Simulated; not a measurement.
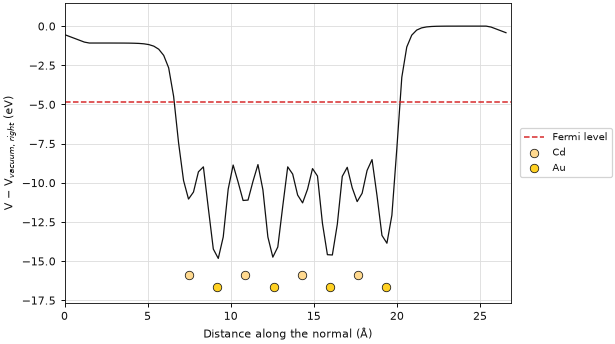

Plane-averaged electrostatic potential energy of an electron across the slab; circles at the bottom mark the heights of the atoms. System: a (100) slab cut from CdAu (Pm-3m), unrelaxed, ended by Au above and Cd below, 8 atoms in the cell. Method: DFT PBE, scalar-relativistic, plane waves, PAW, no spin polarisation, 10×10×1 k mesh.

The work function is 4.84 eV at the right face and 3.76 eV at the left. The vacuum level is 1.08 eV higher at the right than at the left, so the slab carries a dipole along its normal; the ramp in the vacuum, at or near the edge of the plot, is the dipole correction that keeps each side flat. The outermost atoms are 11.9 Å apart, which leaves 15.0 Å of vacuum in a cell 26.9 Å high.

The atoms aren't at rest in this cell (largest force 0.6 eV/Å), so the relaxed material can differ. Spin-orbit coupling is left out, which matters for Au.

Time and hardware: the PBE single point behind this (8 atoms in its input) took 34 s of wall time on one thread (processor not recorded). The program was a development build.
